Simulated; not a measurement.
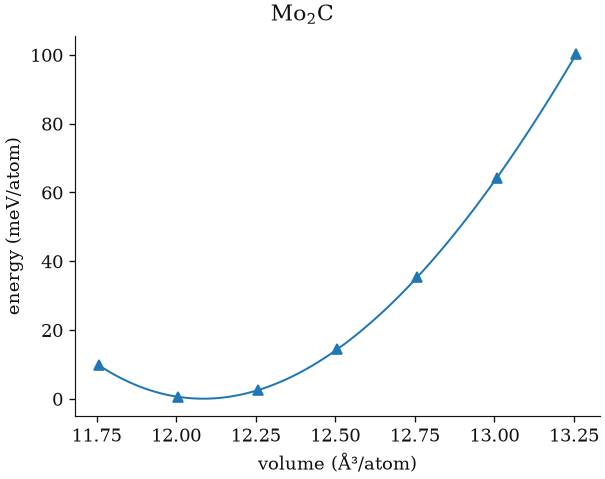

The plot gives the computed energy against volume for Mo₂C, space group P-3m1 (No. 164).

Starting cell:
```xyz
3
Lattice="3.0560 0.0000 0.0000 -1.5280 2.6466 0.0000 0.0000 0.0000 4.6390" Properties=species:S:1:pos:R:3 pbc="T T T"
Mo    1.5280    0.8822    3.4803
Mo    0.0000    1.7644    1.1587
C     0.0000    0.0000    2.3195
```

Calculation: plane-wave DFT, no spin polarisation; energies at scaled volumes of the given cell, shape and fractions fixed, counted from the fit's minimum, third-order Birch-Murnaghan fit. Level: LDA.

- k mesh: 10×10×6
- occupations: Fermi–Dirac
- smearing width: 0.05 eV
- potentials: built-in PAW
- wave cutoff: 420 eV
- density cutoff: 1680 eV

This calculation gives: equilibrium volume 12.09 Å³/atom and bulk modulus 333 GPa.

Now the level changes from LDA to r2SCAN. The second calculation uses wave cutoff 500.0 eV. What happens?

The equilibrium volume rises from 12.09 to 12.50 Å³/atom (+3.4 %) and the bulk modulus falls from 333 to 311 GPa (−6.6 %).

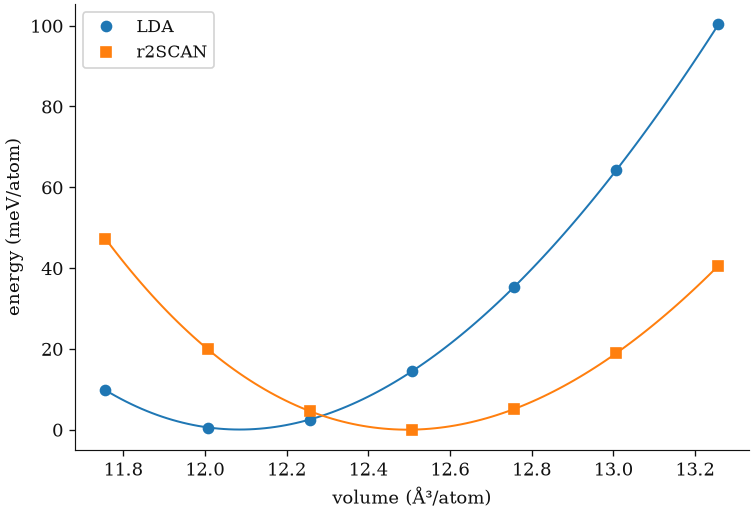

The two results together.

For both, limits of the calculation: the atomic fractions, and in a volume scan the shape, are frozen while scaling, which makes layered, chain and framework solids too stiff.

V0 and the bulk modulus come from third-order Birch–Murnaghan fits.

Wall times with 3 atoms in the input: LDA single point (7 runs), 1.2 to 1.8 s each; r2SCAN single point (7 runs), 2.8 to 3.7 s each; LDA equation of state, 9.3 s; r2SCAN equation of state, 23 s. They ran on 2 threads of AMD EPYC 7R43 (Zen 3). The times give a sense of scale, and aren't a controlled comparison. The hosts were shared with other jobs. The program was a development build.
